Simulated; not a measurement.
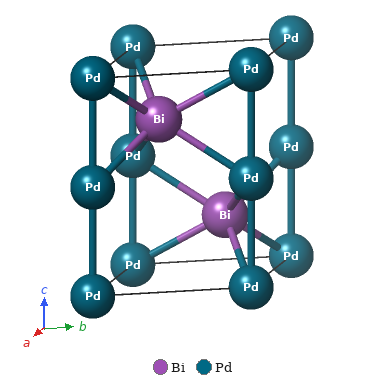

System: BiPd, space group P6_3/mmc (No. 194). The picture shows the conventional cell.

The given structure:
```yaml
crystal:
  lattice:
    - [4.26396, 0.00000, 0.00000]
    - [-2.13198, 3.69270, 0.00000]
    - [0.00000, 0.00000, 5.75112]
  atoms:
    - { symbol: Bi, position: [0.33333, 0.66667, 0.25000] }
    - { symbol: Bi, position: [0.66667, 0.33333, 0.75000] }
    - { symbol: Pd, position: [0.00000, 0.00000, 0.00000] }
    - { symbol: Pd, position: [0.00000, 0.00000, 0.50000] }
```

How it was computed, with an electronic-structure code: third-order Birch-Murnaghan fit to density functional energies at scaled volumes of the given relaxed cell, shape and atoms relaxed at each volume (as far as symmetry leaves them free); energies count from the fitted minimum; plane waves with PAW datasets, Γ-centred k mesh. Level: r2SCAN, no spin polarisation.

```csv
setting,value
wave cutoff,500 eV
k mesh,12×12×8
occupations,Gaussian
smearing width,0.1 eV
```

Describe the result: the energy above the minimum and pressure against volume. The volume takes the values 21.280, 21.959, 22.639, 23.318, 23.997 Å³/atom.

A third-order Birch–Murnaghan fit gives V0 = 22.64 Å³/atom, B0 = 99 GPa and B′ = 5.0. The energy above the minimum is 28.7 meV/atom at volume 21.280 Å³/atom and 22.3 meV/atom at 23.997 Å³/atom; the lowest computed point is at volume 22.639 Å³/atom (0.0 meV/atom). The pressure falls from 7.18 GPa at volume 21.280 Å³/atom to −4.98 GPa at 23.997 Å³/atom, and changes sign near 22.64 Å³/atom. The solid is metallic at every point.

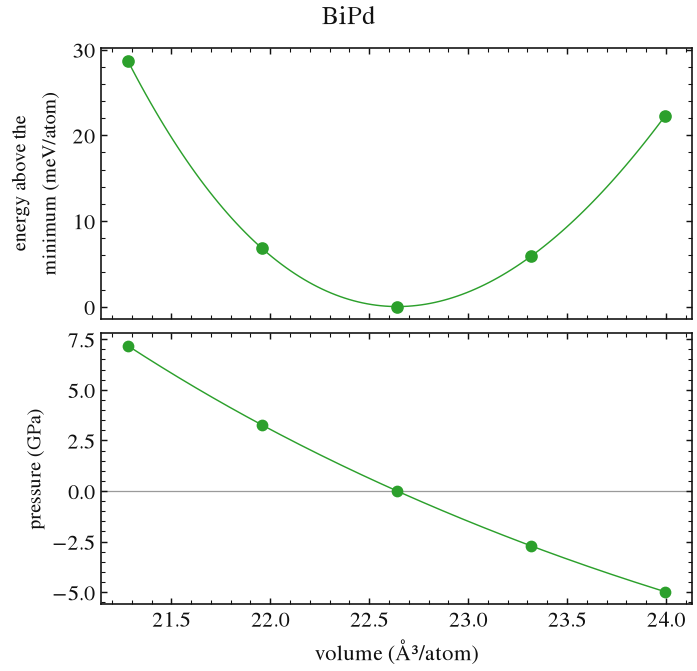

Wall times with 4 atoms in the input, where recorded: r2SCAN fixed-volume relaxation (4 runs), 1.7 to 1.9 min each; r2SCAN cell relaxation, 4.4 min. They ran on one thread of Arm Neoverse V1. Launch command: `dft run input.yaml --threads 1 --pin off --max-ram 2560MiB --backend cpu --events-out ev --progress --plain --runs-dir out`. Each time covers all that its run computed. The hosts were shared, and the program was a development build.
